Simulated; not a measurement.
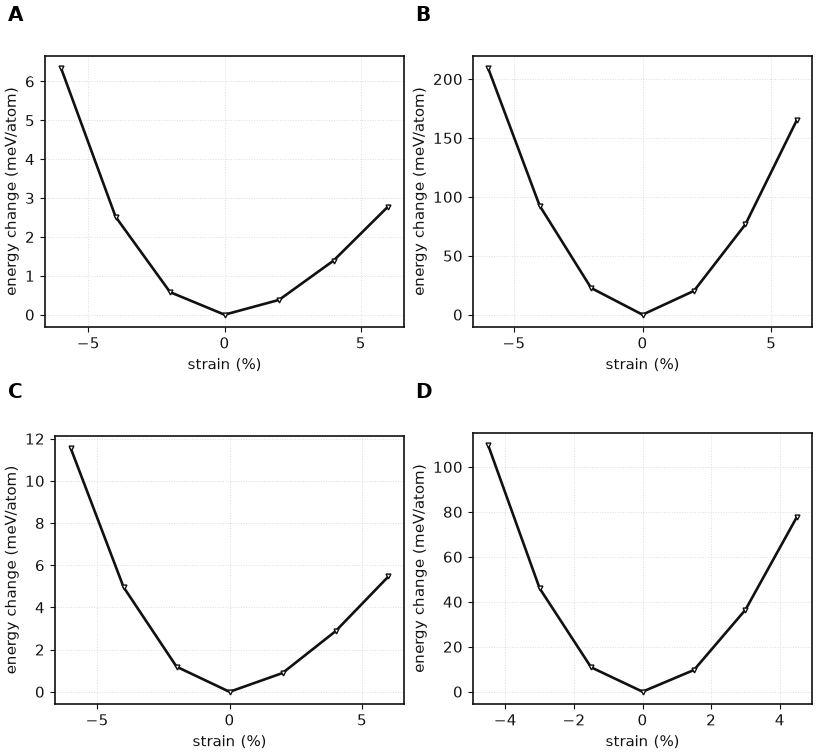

Each panel shows the energy change against strain for one of these solids: Ge, P6_3/mmc (No. 194), 22.8 Å³/atom, strain kind isotropic; Mo, Im-3m (No. 229), 15.6 Å³/atom, strain kind biaxial ab; ScAl, Pm-3m (No. 221), 19.1 Å³/atom, strain kind uniaxial c; SnSe₂, P-3m1 (No. 164), 27.8 Å³/atom, strain kind clamped c.

How it was computed, with an electronic-structure code: energy, stress and cell of a relaxed crystal along a series of strains, atoms and what the cell freedom names relaxed within the symmetry; stress is positive in compression; plane waves with PAW datasets, Γ-centred k mesh; energies extrapolated to zero smearing. Level: r2SCAN, no spin polarisation.

Which panel belongs to which solid?

Answer. A is SnSe₂ (energy change from 0.00 meV/atom to 6.34 meV/atom); B is Mo (energy change from 0 meV/atom to 209 meV/atom); C is ScAl (energy change from 0.00 meV/atom to 11.56 meV/atom); D is Ge (energy change from 0 meV/atom to 110 meV/atom).

For Ge, limits of the calculation: a crossing between the sampled k points may be missed; the gap is small or closes, and spin-orbit coupling could change it; narrow smearing for a metal.

Wall times: r2SCAN single point (4 runs, 2 to 4 atoms), 20 to 46 s each; r2SCAN relaxation (12 runs, 3 to 4 atoms), 95 s to 2.8 min each; r2SCAN cell relaxation (12 runs, 2 atoms), 3.1 to 4.3 min each. They ran on one thread of Intel Xeon at 2.5 GHz (Skylake/Cascade Lake). Each time covers all that its run computed. The hosts were shared with other jobs. The program was a development build.
